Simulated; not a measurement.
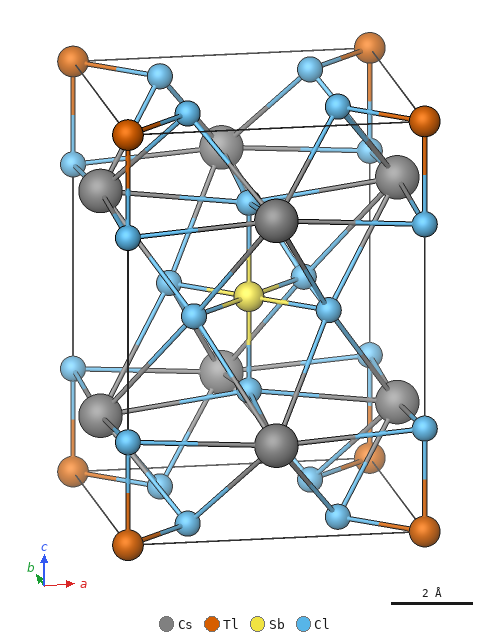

The figure gives a ball-and-stick picture of the atoms, viewed slightly off an axis. The edges of the conventional unit cell are marked.

Cs4TlSbCl12, space group P4/mmm (No. 123), a = 7.469 Å, b = 7.469 Å, c = 10.477 Å, α = 90.00°, β = 90.00°, γ = 90.00°. The structure comes from a structure listed in the Materials Project. Earlier steps of the study may have refined or changed the cell and positions. It was the input of a calculation with the program.

This one geometry was computed with an electronic-structure code (DFT, plane waves, PAW) at five levels of theory: PBE, PBE with spin-orbit coupling, HSE06, r2SCAN and PBE0. It was relaxed beforehand with r2SCAN.

How does the band gap change with the level of theory?

PBE with spin-orbit coupling: a gap of 0.90 eV, direct; PBE: a gap of 0.91 eV, direct; r2SCAN: a gap of 1.23 eV, direct; HSE06: a gap of 1.95 eV, direct; PBE0: a gap of 2.69 eV, direct.

Collect the results in a table.

| level | cutoff (eV) | k-mesh of the run's cell | gap (eV) | pressure (GPa) |
| --- | --- | --- | --- | --- |
| PBE | 420 | 4×4×4 | 0.91 | 1.3 |
| PBE with spin-orbit coupling | 420 | 4×4×4 | 0.90 | 1.2 |
| HSE06 | 420 | 2×2×2 | 1.95 | 0.1 |
| r2SCAN | 500 | 4×4×4 | 1.23 | 0.0 |
| PBE0 | 420 | 2×2×2 | 2.69 | 0.0 |

Gaps are taken on the k-mesh, the band path or extra points of each run.

Run times: 5 timed runs behind this (inputs of 18 atoms) took 5.1 to 76 s of wall time each (median 8.6 s), on one NVIDIA H100 GPU, with 4 threads of AMD EPYC 7R13 (Zen 3). Among them: r2SCAN single point, 5.1 s; PBE band structure, 5.5 s; HSE06 single point, 40 s; PBE0 single point, 76 s. Each time covers all that its run computed. The hosts were shared, so the times are rough. The program was a development build.
